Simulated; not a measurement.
# Run report: GaN, geometry relaxation (part 3 of 3)

GaN (slab, 24 atoms in the cell); DFT PBE+D3(BJ), scalar-relativistic, plane waves, PAW, no spin polarisation; cutoff 420 eV, 3×3×1 k-mesh, Gaussian smearing of 0.05 eV. The structure derives from an entry of the Crystallography Open Database. The input holds or restrains some coordinates. It belongs to a series of runs on one base structure; here: clean slab, lower planes held.

Geometry of the input (Å; fractional positions):
```
6.3931  0.0000  0.0000
0.0000  5.2086  0.0000
0.0000  0.0000  22.4594
Ga 0.5000  0.0008  0.3562
Ga 0.0000  0.0008  0.3562
N  0.5000  0.6242  0.3562
N  0.0000  0.6242  0.3562
Ga 0.7500  0.5008  0.3973
Ga 0.2500  0.5008  0.3973
N  0.7500  0.1242  0.3973
N  0.2500  0.1242  0.3973
Ga 0.7500  0.0008  0.4795
Ga 0.2500  0.0008  0.4795
N  0.7500  0.6242  0.4795
N  0.2500  0.6242  0.4795
Ga 0.0000  0.5008  0.5205
Ga 0.5000  0.5008  0.5205
N  0.0000  0.1242  0.5205
N  0.5000  0.1242  0.5205
Ga 0.0000  0.0008  0.6027
Ga 0.5000  0.0008  0.6027
N  0.0000  0.6242  0.6027
N  0.5000  0.6242  0.6027
Ga 0.2500  0.5008  0.6438
Ga 0.7500  0.5008  0.6438
N  0.2500  0.1242  0.6438
N  0.7500  0.1242  0.6438
```

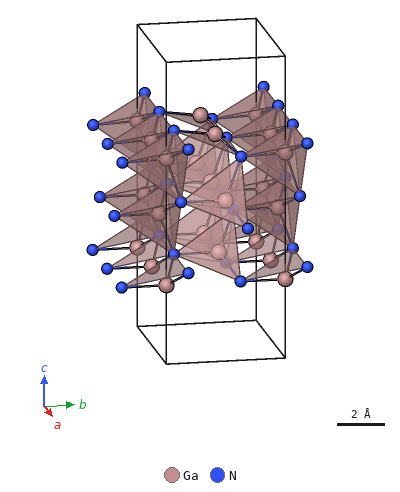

Figure 1. The geometry at step 4 of the log (polyhedral view of the cell of the calculation, with the vacuum cut short, seen slightly off an axis; polyhedra are completed across the faces of the cell).

What the program printed, continued:
```
  k-point 1: bands = ["-15.7186", "-15.4839", "-15.3601", "-15.2610", "-15.2223", "-15.0337", "-15.0300", "-14.8501", "-14.8455", "-14.7519", "-14.2357", "-14.1889", "-13.9268", "-13.9048", "-13.8974", "-13.8912", "-13.8907", "-13.8606", "-13.8549", "-13.8310", "-13.7780", "-13.7597", "-13.7477", "-13.7426", "-13.7373", "-13.7137", "-13.5673", "-13.5479", "-13.5471", "-13.5386", "-13.5208", "-13.5014", "-13.4962", "-13.4584", "-13.4542", "-13.3969", "-13.3806", "-13.3646", "-13.3631", "-13.3498", "-13.3492", "-13.3440", "-13.2972", "-13.2682", "-13.2515", "-13.2416", "-13.1281", "-13.0964", "-13.0112", "-13.0001", "-12.9922", "-12.9274", "-12.9089", "-12.9032", "-12.8298", "-12.8271", "-12.8206", "-12.8028", "-12.7672", "-12.7265", "-12.6807", "-12.6754", "-12.5044", "-12.1700", "-12.1053", "-12.0294", "-11.8318", "-11.6448", "-11.6331", "-11.4015", "-11.1942", "-10.9092", "-6.5015", "-6.4376", "-6.2309", "-6.1269", "-6.0959", "-5.7527", "-5.3850", "-5.3021", "-5.1958", "-4.8690", "-3.4222", "-3.2261", "-3.0438", "-2.9058", "-2.7541", "-2.7258", "-2.6921", "-2.2987", "-2.2687", "-2.1518", "-2.0215", "-1.8545", "-1.8447", "-1.6339", "-1.5080", "-1.4348", "-1.3052", "-1.2374", "-1.0883", "-0.9911", "-0.4093", "-0.3904", "-0.3014", "0.1165", "0.1835", "0.1968", "1.8718", "2.2625", "2.9374", "3.2336", "4.1970", "4.5785", "4.7246", "4.8794", "4.9026", "5.0802", "5.4220", "5.5885", "5.7327", "5.7507", "6.2298", "6.2917", "6.3586", "6.4251", "7.1504", "7.3176", "7.4077", "7.4554", "7.5863", "7.6533"]
  k-point 2: bands = ["-15.7603", "-15.4995", "-15.4928", "-15.3575", "-15.1945", "-15.0894", "-14.9640", "-14.9061", "-14.8374", "-14.7929", "-14.2775", "-14.2393", "-13.9435", "-13.9287", "-13.9275", "-13.9173", "-13.8525", "-13.8172", "-13.8133", "-13.8060", "-13.7949", "-13.7748", "-13.7705", "-13.7579", "-13.6910", "-13.6531", "-13.5959", "-13.5791", "-13.5791", "-13.5224", "-13.5004", "-13.4784", "-13.4705", "-13.4554", "-13.4415", "-13.4173", "-13.3973", "-13.3777", "-13.3696", "-13.3270", "-13.3245", "-13.3128", "-13.3069", "-13.2825", "-13.2797", "-13.2434", "-13.2411", "-13.1330", "-13.1032", "-13.0237", "-13.0024", "-12.9751", "-12.8988", "-12.8914", "-12.8580", "-12.8492", "-12.8406", "-12.7704", "-12.7518", "-12.7337", "-12.7123", "-12.6949", "-12.6701", "-12.3909", "-12.0275", "-11.6614", "-11.6221", "-11.3610", "-11.2176", "-11.0850", "-10.9214", "-10.8740", "-6.5497", "-5.9759", "-5.8143", "-5.7957", "-5.7543", "-5.5057", "-5.0326", "-4.8344", "-4.5642", "-4.3827", "-4.2698", "-4.2526", "-3.8080", "-3.7616", "-3.5891", "-3.3661", "-3.1618", "-2.9696", "-2.8112", "-2.6353", "-2.4669", "-2.2160", "-1.8852", "-1.6965", "-1.6649", "-1.5434", "-1.3194", "-1.1973", "-0.9736", "-0.9221", "-0.5651", "-0.5190", "-0.3299", "-0.2175", "0.0463", "0.2108", "1.7725", "2.2007", "2.7777", "3.3687", "4.4143", "4.9187", "5.4610", "5.4689", "5.6316", "5.7835", "5.9799", "5.9986", "6.3320", "6.3670", "6.5883", "6.6223", "6.6745", "6.7793", "6.8570", "6.8985", "7.1465", "7.3882", "7.5893", "7.6889"]
  k-point 3: bands = ["-15.6080", "-15.4267", "-15.4111", "-15.2995", "-15.1649", "-15.0696", "-14.9766", "-14.8865", "-14.8166", "-14.7705", "-14.2185", "-14.1962", "-13.9437", "-13.9259", "-13.9250", "-13.9178", "-13.8630", "-13.8237", "-13.8128", "-13.8093", "-13.7996", "-13.7760", "-13.7733", "-13.7583", "-13.6846", "-13.6501", "-13.5837", "-13.5754", "-13.5649", "-13.5364", "-13.4962", "-13.4863", "-13.4734", "-13.4465", "-13.4270", "-13.4264", "-13.4009", "-13.3920", "-13.3714", "-13.3404", "-13.3363", "-13.3086", "-13.3018", "-13.2875", "-13.2712", "-13.2042", "-13.1751", "-13.0859", "-13.0631", "-13.0173", "-12.9978", "-12.9498", "-12.8944", "-12.8892", "-12.8527", "-12.8502", "-12.8398", "-12.7511", "-12.7276", "-12.7112", "-12.7008", "-12.6389", "-12.6094", "-12.3392", "-12.2700", "-12.0446", "-11.8900", "-11.7524", "-11.6438", "-11.2761", "-11.2573", "-11.0232", "-6.1022", "-5.9490", "-5.9482", "-5.7122", "-5.4404", "-5.3728", "-5.2275", "-5.1213", "-4.9298", "-4.4855", "-4.0263", "-3.8184", "-3.2297", "-3.1614", "-3.1105", "-3.0588", "-2.7445", "-2.5690", "-2.4821", "-2.3357", "-2.2685", "-2.2636", "-1.9730", "-1.8959", "-1.5783", "-1.4124", "-1.3389", "-1.1847", "-1.1774", "-1.1166", "-0.9537", "-0.6267", "-0.3188", "-0.1935", "0.1788", "0.1808", "2.0294", "2.2004", "3.2190", "3.3589", "4.6415", "4.6865", "5.2085", "5.2884", "5.5062", "5.8071", "5.8406", "6.0801", "6.1051", "6.4233", "6.5567", "6.7243", "6.7630", "6.9057", "7.1108", "7.2172", "7.3330", "7.3735", "7.4705", "7.6422"]
--- Relaxed structure (6 steps of the walk, 6 accepted, 0 SCFs on fresh bases) ---
  F+E_penalty+E_count = -50011.93428051 eV   max|allowed force component| = 8.677e-3 eV/Å
  atoms:
    - { symbol: Ga, position: [0.5, 0.000811033, 0.35619864729999995] }
    - { symbol: Ga, position: [0.0, 0.000811033, 0.35619864729999995] }
    - { symbol: N, position: [0.5, 0.624188967, 0.35619864729999995] }
    - { symbol: N, position: [0.0, 0.624188967, 0.35619864729999995] }
    - { symbol: Ga, position: [0.75, 0.500811033, 0.3972847480999999] }
    - { symbol: Ga, position: [0.25, 0.500811033, 0.3972847480999999] }
    - { symbol: N, position: [0.75, 0.124188967, 0.3972847480999999] }
    - { symbol: N, position: [0.25, 0.124188967, 0.3972847480999999] }
    - { symbol: Ga, position: [0.75, 0.000811033, 0.47945694959999996] }
    - { symbol: Ga, position: [0.25, 0.000811033, 0.47945694959999996] }
    - { symbol: N, position: [0.75, 0.624188967, 0.47945694959999996] }
    - { symbol: N, position: [0.25, 0.624188967, 0.47945694959999996] }
    - { symbol: Ga, position: [4.707033020273225e-37, 0.49855762570144574, 0.5181504988352129] }
    - { symbol: Ga, position: [0.5, 0.49855762570144574, 0.5181504988352129] }
    - { symbol: N, position: [-1.88281320810929e-36, 0.12304165306076036, 0.5194060764193805] }
    - { symbol: N, position: [0.5, 0.12304165306076036, 0.5194060764193805] }
    - { symbol: Ga, position: [-1.2238285852710385e-34, 0.004317837933241233, 0.606452525076717] }
    - { symbol: Ga, position: [0.5, 0.004317837933241233, 0.606452525076717] }
    - { symbol: N, position: [-3.76562641621858e-36, 0.6288801647428496, 0.6035775589404547] }
    - { symbol: N, position: [0.5, 0.6288801647428496, 0.6035775589404547] }
    - { symbol: Ga, position: [0.25, 0.46964385684730586, 0.6314929047767106] }
    - { symbol: Ga, position: [0.75, 0.46964385684730586, 0.6314929047767106] }
    - { symbol: N, position: [0.25, 0.12275963826316497, 0.6428341952850576] }
    - { symbol: N, position: [0.75, 0.12275963826316497, 0.6428341952850576] }
```

Trajectory as extended XYZ (Å, eV, eV/Å), 6 frames, from step=1 to step=6:
```
24
Lattice="6.3931 0.0000 0.0000 0.0000 5.2086 0.0000 0.0000 0.0000 22.4594" Properties=species:S:1:pos:R:3:forces:R:3 step=1 energy=-50010.92869
Ga    3.1966    0.0042    8.0000    0.0000  -2.0166   1.4834
Ga    0.0000    0.0042    8.0000    0.0000  -2.0166   1.4834
N     3.1966    3.2511    8.0000    0.0000   0.6855   0.3378
N     0.0000    3.2511    8.0000    0.0000   0.6855   0.3378
Ga    4.7948    2.6085    8.9228    0.0000   1.1051  -1.4756
Ga    1.5983    2.6085    8.9228    0.0000   1.1051  -1.4756
N     4.7948    0.6468    8.9228    0.0000   0.5168  -1.1457
N     1.5983    0.6468    8.9228    0.0000   0.5168  -1.1457
Ga    4.7948    0.0042   10.7683    0.0000  -0.3010   0.4317
Ga    1.5983    0.0042   10.7683    0.0000  -0.3010   0.4317
N     4.7948    3.2511   10.7683    0.0000   0.0107   0.7968
N     1.5983    3.2511   10.7683    0.0000   0.0107   0.7968
Ga    0.0000    2.6085   11.6911    0.0000  -0.3010  -0.4317
Ga    3.1966    2.6085   11.6911    0.0000  -0.3010  -0.4317
N     0.0000    0.6468   11.6911    0.0000   0.0107  -0.7968
N     3.1966    0.6468   11.6911    0.0000   0.0107  -0.7968
Ga    0.0000    0.0042   13.5366    0.0000   1.1051   1.4756
Ga    3.1966    0.0042   13.5366    0.0000   1.1051   1.4756
N     0.0000    3.2511   13.5366    0.0000   0.5168   1.1457
N     3.1966    3.2511   13.5366    0.0000   0.5168   1.1457
Ga    1.5983    2.6085   14.4594    0.0000  -2.0166  -1.4834
Ga    4.7948    2.6085   14.4594    0.0000  -2.0166  -1.4834
N     1.5983    0.6468   14.4594    0.0000   0.6855  -0.3378
N     4.7948    0.6468   14.4594    0.0000   0.6855  -0.3378
24
Lattice="6.3931 0.0000 0.0000 0.0000 5.2086 0.0000 0.0000 0.0000 22.4594" Properties=species:S:1:pos:R:3:forces:R:3 step=2 energy=-50011.66626
Ga    3.1966    0.0042    8.0000    0.0000  -2.0247   1.4738
Ga    0.0000    0.0042    8.0000    0.0000  -2.0247   1.4738
N     3.1966    3.2511    8.0000    0.0000   0.6879   0.3428
N     0.0000    3.2511    8.0000    0.0000   0.6879   0.3428
Ga    4.7948    2.6085    8.9228    0.0000   1.1150  -1.5072
Ga    1.5983    2.6085    8.9228    0.0000   1.1150  -1.5072
N     4.7948    0.6468    8.9228    0.0000   0.5142  -1.1367
N     1.5983    0.6468    8.9228    0.0000   0.5142  -1.1367
Ga    4.7948    0.0042   10.7683    0.0000  -0.3632   0.4023
Ga    1.5983    0.0042   10.7683    0.0000  -0.3632   0.4023
N     4.7948    3.2511   10.7683    0.0000   0.0362   0.6628
N     1.5983    3.2511   10.7683    0.0000   0.0362   0.6628
Ga    0.0000    2.6066   11.6752    0.0000  -0.0119  -0.5543
Ga    3.1966    2.6066   11.6752    0.0000  -0.0119  -0.5543
N     0.0000    0.6480   11.6800    0.0000   0.1014  -0.4063
N     3.1966    0.6480   11.6800    0.0000   0.1014  -0.4063
Ga    0.0000    0.0671   13.5729    0.0000   0.0488   0.7278
Ga    3.1966    0.0671   13.5729    0.0000   0.0488   0.7278
N     0.0000    3.3084   13.5141    0.0000  -0.2063   0.9461
N     3.1966    3.3084   13.5141    0.0000  -0.2063   0.9461
Ga    1.5983    2.5144   14.2888    0.0000  -0.9044  -0.6017
Ga    4.7948    2.5144   14.2888    0.0000  -0.9044  -0.6017
N     1.5983    0.6208   14.4896    0.0000   1.0073  -0.3490
N     4.7948    0.6208   14.4896    0.0000   1.0073  -0.3490
24
Lattice="6.3931 0.0000 0.0000 0.0000 5.2086 0.0000 0.0000 0.0000 22.4594" Properties=species:S:1:pos:R:3:forces:R:3 step=3 energy=-50011.90076
Ga    3.1966    0.0042    8.0000    0.0000  -2.0159   1.4775
Ga    0.0000    0.0042    8.0000    0.0000  -2.0159   1.4775
N     3.1966    3.2511    8.0000    0.0000   0.6848   0.3615
N     0.0000    3.2511    8.0000    0.0000   0.6848   0.3615
Ga    4.7948    2.6085    8.9228    0.0000   1.0996  -1.5835
Ga    1.5983    2.6085    8.9228    0.0000   1.0996  -1.5835
N     4.7948    0.6468    8.9228    0.0000   0.5119  -1.1686
N     1.5983    0.6468    8.9228    0.0000   0.5119  -1.1686
Ga    4.7948    0.0042   10.7683    0.0000  -0.3327   0.4268
Ga    1.5983    0.0042   10.7683    0.0000  -0.3327   0.4268
N     4.7948    3.2511   10.7683    0.0000   0.0994   0.5666
N     1.5983    3.2511   10.7683    0.0000   0.0994   0.5666
Ga    0.0000    2.6076   11.6506    0.0000   0.0178  -0.1145
Ga    3.1966    2.6076   11.6506    0.0000   0.0178  -0.1145
N     0.0000    0.6476   11.6709    0.0000   0.0223  -0.0624
N     3.1966    0.6476   11.6709    0.0000   0.0223  -0.0624
Ga    0.0000    0.0603   13.6131    0.0000  -0.4335   0.2231
Ga    3.1966    0.0603   13.6131    0.0000  -0.4335   0.2231
N     0.0000    3.2852   13.5514    0.0000   0.0982   0.1399
N     3.1966    3.2852   13.5514    0.0000   0.0982   0.1399
Ga    1.5983    2.4406   14.1931    0.0000   0.5350  -0.0830
Ga    4.7948    2.4406   14.1931    0.0000   0.5350  -0.0830
N     1.5983    0.6500   14.4767    0.0000  -0.2860  -0.1820
N     4.7948    0.6500   14.4767    0.0000  -0.2860  -0.1820
24
Lattice="6.3931 0.0000 0.0000 0.0000 5.2086 0.0000 0.0000 0.0000 22.4594" Properties=species:S:1:pos:R:3:forces:R:3 step=4 energy=-50011.92649
Ga    3.1966    0.0042    8.0000    0.0000  -2.0015   1.4873
Ga    0.0000    0.0042    8.0000    0.0000  -2.0015   1.4873
N     3.1966    3.2511    8.0000    0.0000   0.6788   0.3693
N     0.0000    3.2511    8.0000    0.0000   0.6788   0.3693
Ga    4.7948    2.6085    8.9228    0.0000   1.0864  -1.6391
Ga    1.5983    2.6085    8.9228    0.0000   1.0864  -1.6391
N     4.7948    0.6468    8.9228    0.0000   0.5079  -1.2134
N     1.5983    0.6468    8.9228    0.0000   0.5079  -1.2134
Ga    4.7948    0.0042   10.7683    0.0000  -0.3508   0.4026
Ga    1.5983    0.0042   10.7683    0.0000  -0.3508   0.4026
N     4.7948    3.2511   10.7683    0.0000   0.0842   0.5826
N     1.5983    3.2511   10.7683    0.0000   0.0842   0.5826
Ga    0.0000    2.5896   11.6314    0.0000   0.0916  -0.0144
Ga    3.1966    2.5896   11.6314    0.0000   0.0916  -0.0144
N     0.0000    0.6454   11.6608    0.0000  -0.1317   0.0977
N     3.1966    0.6454   11.6608    0.0000  -0.1317   0.0977
Ga    0.0000    0.0131   13.6309    0.0000   0.1659  -0.1928
Ga    3.1966    0.0131   13.6309    0.0000   0.1659  -0.1928
N     0.0000    3.2768   13.5521    0.0000  -0.0213   0.0314
N     3.1966    3.2768   13.5521    0.0000  -0.0213   0.0314
Ga    1.5983    2.4547   14.1793    0.0000  -0.0937  -0.0134
Ga    4.7948    2.4547   14.1793    0.0000  -0.0937  -0.0134
N     1.5983    0.6473   14.4217    0.0000  -0.0134   0.1043
N     4.7948    0.6473   14.4217    0.0000  -0.0134   0.1043
24
Lattice="6.3931 0.0000 0.0000 0.0000 5.2086 0.0000 0.0000 0.0000 22.4594" Properties=species:S:1:pos:R:3:forces:R:3 step=5 energy=-50011.93399
Ga    3.1966    0.0042    8.0000    0.0000  -2.0050   1.4822
Ga    0.0000    0.0042    8.0000    0.0000  -2.0050   1.4822
N     3.1966    3.2511    8.0000    0.0000   0.6796   0.3671
N     0.0000    3.2511    8.0000    0.0000   0.6796   0.3671
Ga    4.7948    2.6085    8.9228    0.0000   1.0905  -1.6274
Ga    1.5983    2.6085    8.9228    0.0000   1.0905  -1.6274
N     4.7948    0.6468    8.9228    0.0000   0.5093  -1.1941
N     1.5983    0.6468    8.9228    0.0000   0.5093  -1.1941
Ga    4.7948    0.0042   10.7683    0.0000  -0.3502   0.4019
Ga    1.5983    0.0042   10.7683    0.0000  -0.3502   0.4019
N     4.7948    3.2511   10.7683    0.0000   0.0707   0.5625
N     1.5983    3.2511   10.7683    0.0000   0.0707   0.5625
Ga    0.0000    2.5955   11.6354    0.0000   0.0154   0.0320
Ga    3.1966    2.5955   11.6354    0.0000   0.0154   0.0320
N     0.0000    0.6406   11.6664    0.0000  -0.0013  -0.0415
N     3.1966    0.6406   11.6664    0.0000  -0.0013  -0.0415
Ga    0.0000    0.0218   13.6161    0.0000  -0.0093   0.0431
Ga    3.1966    0.0218   13.6161    0.0000  -0.0093   0.0431
N     0.0000    3.2753   13.5563    0.0000  -0.0150  -0.0273
N     3.1966    3.2753   13.5563    0.0000  -0.0150  -0.0273
Ga    1.5983    2.4447   14.1816    0.0000  -0.0077   0.0041
Ga    4.7948    2.4447   14.1816    0.0000  -0.0077   0.0041
N     1.5983    0.6368   14.4343    0.0000   0.0227  -0.0026
N     4.7948    0.6368   14.4343    0.0000   0.0227  -0.0026
24
Lattice="6.3931 0.0000 0.0000 0.0000 5.2086 0.0000 0.0000 0.0000 22.4594" Properties=species:S:1:pos:R:3:forces:R:3 step=6 energy=-50011.93428
Ga    3.1966    0.0042    8.0000    0.0000  -2.0043   1.4836
Ga    0.0000    0.0042    8.0000    0.0000  -2.0043   1.4836
N     3.1966    3.2511    8.0000    0.0000   0.6795   0.3670
N     0.0000    3.2511    8.0000    0.0000   0.6795   0.3670
Ga    4.7948    2.6085    8.9228    0.0000   1.0884  -1.6237
Ga    1.5983    2.6085    8.9228    0.0000   1.0884  -1.6237
N     4.7948    0.6468    8.9228    0.0000   0.5093  -1.1968
N     1.5983    0.6468    8.9228    0.0000   0.5093  -1.1968
Ga    4.7948    0.0042   10.7683    0.0000  -0.3465   0.4028
Ga    1.5983    0.0042   10.7683    0.0000  -0.3465   0.4028
N     4.7948    3.2511   10.7683    0.0000   0.0723   0.5744
N     1.5983    3.2511   10.7683    0.0000   0.0723   0.5744
Ga    0.0000    2.5968   11.6373    0.0000  -0.0027  -0.0087
Ga    3.1966    2.5968   11.6373    0.0000  -0.0027  -0.0087
N     0.0000    0.6409   11.6655    0.0000   0.0042   0.0073
N     3.1966    0.6409   11.6655    0.0000   0.0042   0.0073
Ga    0.0000    0.0225   13.6205    0.0000  -0.0001  -0.0037
Ga    3.1966    0.0225   13.6205    0.0000  -0.0001  -0.0037
N     0.0000    3.2756   13.5560    0.0000   0.0044   0.0017
N     3.1966    3.2756   13.5560    0.0000   0.0044   0.0017
Ga    1.5983    2.4462   14.1829    0.0000  -0.0004  -0.0008
Ga    4.7948    2.4462   14.1829    0.0000  -0.0004  -0.0008
N     1.5983    0.6394   14.4377    0.0000  -0.0041  -0.0033
N     4.7948    0.6394   14.4377    0.0000  -0.0041  -0.0033
```

Results in brief:

| quantity | value |
| --- | --- |
| outcome | converged under the restraints of the input |
| electrons treated | 216 |
| free energy | −50011.9343 eV |
| vacuum level above the Fermi level, top face | 4.87 eV |
| vacuum level above the Fermi level, bottom face | 4.72 eV |
| Fermi energy | 0.778 eV |
| gap on the k-point mesh | 0.70 eV |
| final volume | 747.88 Å³ |
| vacuum level above the Fermi level (upper face) | 4.87 eV |
| largest force (length of the vector) at the end, held atoms and coordinates included | 2.494 eV/Å |
| hardware | 4 threads of Intel Xeon @ 2.50GHz (Skylake/Cascade Lake), 192 GiB of memory available, shared host |
| wall time | 2.3 min (CPU time 7.7 min) |
| peak memory | 1.9 GiB |

Remarks:

The program warns: the exchange-correlation potential is rough where the density is thin.
